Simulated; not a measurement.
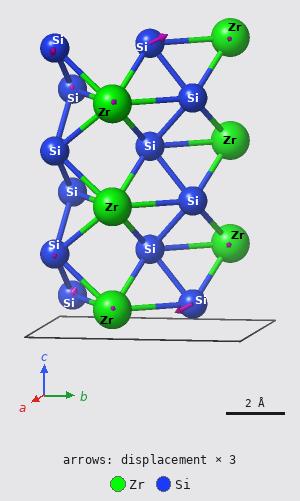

This is a relaxation of a slab of composition ZrSi2 (cut from the Cmcm phase). The starting structure is drawn; purple arrows show the displacements, magnified 3 times.

The picture is a ball-and-stick view of the cell of the calculation, outlined in the plane, without the vacuum (origin shifted), seen slightly off an axis.

Case: (0 0 1) slab, atoms relaxed. The slab is the (0 0 1) face of ZrSi2.

Level of theory: DFT PBEsol, scalar-relativistic, plane waves, PAW.

The input:
```yaml
crystal:
  lattice:
    - [3.6742585519, 0.0, 0.0]
    - [-1.837129276, 7.2829450065, 0.0]
    - [0.0, 0.0, 24.1419139376]
  atoms:
    - { symbol: Zr, position: [0.8952826027, 0.7905652054, 0.3106630245] }
    - { symbol: Si, position: [0.5539585035, 0.1079170069, 0.3106630245] }
    - { symbol: Si, position: [0.2502317899, 0.5004635797, 0.3106630245] }
    - { symbol: Zr, position: [0.1047173973, 0.2094347946, 0.3863978147] }
    - { symbol: Si, position: [0.4460414965, 0.8920829931, 0.3863978147] }
    - { symbol: Si, position: [0.7497682101, 0.4995364203, 0.3863978147] }
    - { symbol: Zr, position: [0.8952826027, 0.7905652054, 0.4621326049] }
    - { symbol: Si, position: [0.5539585035, 0.1079170069, 0.4621326049] }
    - { symbol: Si, position: [0.2502317899, 0.5004635797, 0.4621326049] }
    - { symbol: Zr, position: [0.1047173973, 0.2094347946, 0.5378673951] }
    - { symbol: Si, position: [0.4460414965, 0.8920829931, 0.5378673951] }
    - { symbol: Si, position: [0.7497682101, 0.4995364203, 0.5378673951] }
    - { symbol: Zr, position: [0.8952826027, 0.7905652054, 0.6136021853] }
    - { symbol: Si, position: [0.5539585035, 0.1079170069, 0.6136021853] }
    - { symbol: Si, position: [0.2502317899, 0.5004635797, 0.6136021853] }
    - { symbol: Zr, position: [0.1047173973, 0.2094347946, 0.6893369755] }
    - { symbol: Si, position: [0.4460414965, 0.8920829931, 0.6893369755] }
    - { symbol: Si, position: [0.7497682101, 0.4995364203, 0.6893369755] }
basis:
  ecutwfc: 420
kpoints:
  mp_grid: { grid: [10, 5, 1] }
hamiltonian:
  xc: pbesol
scf:
  occupations: { method: gaussian, width: 0.1 }
output:
  forces: true
  eigenvalues: true
  write_density: true
  write_potential: true
  elf: true
  volumetric_format: npy
relax:
  adjacent_minimum: "off"
  f_tol: 0.02
  max_steps: 60
efield:
  axis: 3
  dipole_correction: true
  ramp_width: 0.04
```

Command:
```bash
dft run input.yaml --threads 2 --pin off --max-ram 5120MiB --backend cpu --events-out ev --progress --plain --runs-dir out
```

### Atoms of which element are displaced furthest, and by how much?

Silicon: up to 0.26 Å, against 0.07 Å for zirconium.

### What did the optimiser do to the structure, and how much energy did it gain?

The largest moves relative to the layer's centre, 0.26 Å, are those of Si2 and Si17. Si17 goes at 61° to the normal (+c side). By element the largest moves are Si 0.26 Å, Zr 0.07 Å. The cell doesn't change. Among the contacts that change: Zr16–Si17 2.952 → 2.766 Å, Zr13–Zr16 3.557 → 3.441 Å, Si15–Si18 2.592 → 2.478 Å, Si2–Zr4 2.695 → 2.795 Å. Bond angles that change, for instance: Zr1–Si2–Zr1 77.0° → 83.2°, Si15–Si18–Si15 90.3° → 95.7°, Zr4–Si2–Zr4 85.9° → 82.2°. Over 4 accepted moves (5 points after the start) the energy falls by 0.548 eV per cell of the calculation. The largest force component goes from 1.1 to 0.016 eV/Å. The line search rejected the trial step at point 3 of the run, counted from 0.

Timing: the PBEsol relaxation behind this (18 atoms in its input) took 13 min on 2 threads of Arm Neoverse V1, with a peak memory of 1.5 GiB. The host was shared, and the program was a development build.
